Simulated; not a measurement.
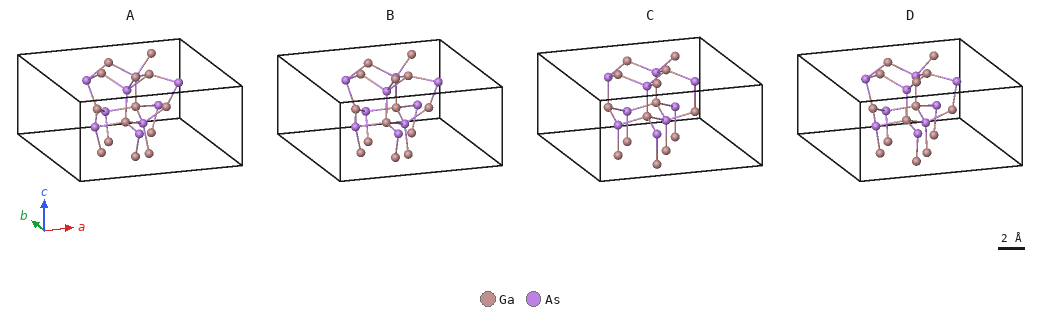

4 geometries from one relaxation of a wire of composition GaAs, in shuffled order. The picture is a ball-and-stick view of the cell of the calculation, with the vacuum cut short, seen slightly off an axis.

Case: wire along [0 0 1], 18 atoms a period.

Level of theory: DFT PBE, scalar-relativistic, plane waves, PAW. Settings: plane-wave cutoff 420 eV; k-point mesh 1 × 1 × 8; occupations gaussian; smearing width 0.05 eV; collinear spin; cell relaxed at fixed a, b, alpha, beta, gamma; force threshold 0.02 eV/Å; at most 45 steps.

Question: Order the frames from highest to lowest energy.

Answer: C, D, B, A. They are steps 0, 2, 4, 10, at +4.724 eV per cell of the calculation, +1.459 eV per cell of the calculation, +0.121 eV per cell of the calculation relative to the last. After 8 accepted moves (10 points after the start) the energy has fallen by 4.724 eV per cell of the calculation. The largest force component goes from 1 to 0.0094 eV/Å. The line search rejected the trial step at point 7 of the run, counted from 0. The SCF was repeated once at an unchanged geometry on a basis and grid sized afresh for the cell, which shifted the energy by 1.5 meV per cell of the calculation at most. A Ga atom moves most relative to the layer's centre: 0.82 Å. Largest moves by element: Ga 0.82 Å, As 0.34 Å. Along the periodic axis the drawn cell goes c 6.673 → 6.553 Å (−1.8 %). Near-neighbour distances that change, for instance: As–Ga 2.497 → 2.255 Å, As–Ga 2.484 → 2.592 Å, As–Ga 2.484 → 2.384 Å, As–Ga 2.497 → 2.416 Å. Bond angles that change, for instance: As–Ga–As 109.8° → 153.8°, As–Ga–As 109.8° → 152.6°, Ga–As–Ga 109.8° → 76.5°. The program noted that the starting moments weren't kept. Cost: 29 min on 4 threads of Arm Neoverse V2 (shared host), peak memory 5.4 GiB.
